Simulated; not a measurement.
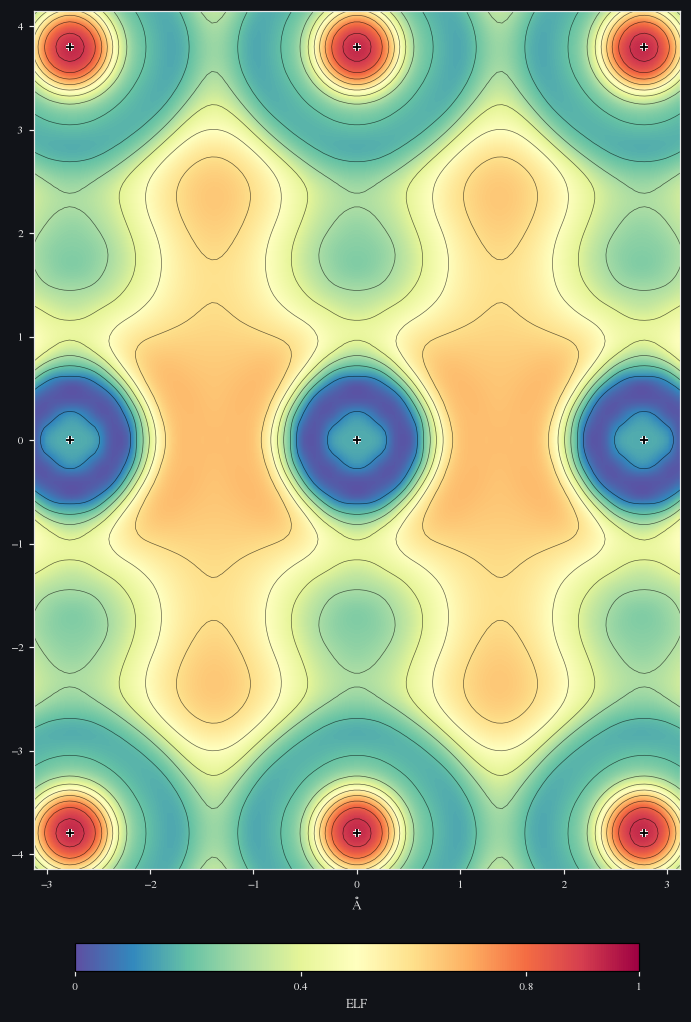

The electron localisation function on a plane through atoms (crosses mark nuclei in the plane).

Level of theory: DFT r2SCAN, scalar-relativistic, plane waves, PAW.

Candidates:
A. Ti3C2, a = 3.06 Å, b = 3.06 Å, c = 15.12 Å, α = 90.00°, β = 90.00°, γ = 120.00°. Space group P6₃/mmc; a cell that goes back to a database of computed crystals (as listed there, or changed since), not necessarily the ambient phase; computed without spin polarisation.
B. Al3Cu, a = 2.77 Å, b = 2.77 Å, c = 7.59 Å, α = 90.00°, β = 90.00°, γ = 90.00°. Space group P4/mmm; a cell that goes back to a database of computed crystals (as listed there, or changed since), not necessarily the ambient phase; computed without spin polarisation.
C. ZrO2, a = 3.60 Å, b = 3.60 Å, c = 8.82 Å, α = 90.00°, β = 90.00°, γ = 120.00°. Space group R3m; not relaxed (largest force 1.4 eV/Å); computed pressure about 5 GPa in this cell.

Which candidate gave the map?

Answer. Candidate B: Al3Cu on the (100) plane of the conventional cell, which holds Al and Cu. Al–Al (2.77 Å): the ELF peaks at about 0.65 between the atoms. Cu–Cu (2.77 Å): the ELF is about 0.30 at the midpoint; no localised pair shows between them.

Wall times: r2SCAN single point (3 atoms), 10 s on 2 threads; r2SCAN cell relaxation (2 runs, 4 to 10 atoms), 41 s to 3.9 min each on 1 to 2 threads. They ran on various AMD EPYC and Intel Xeon processors. The times give a sense of scale, and aren't a controlled comparison. The hosts were shared, and the program was a development build.
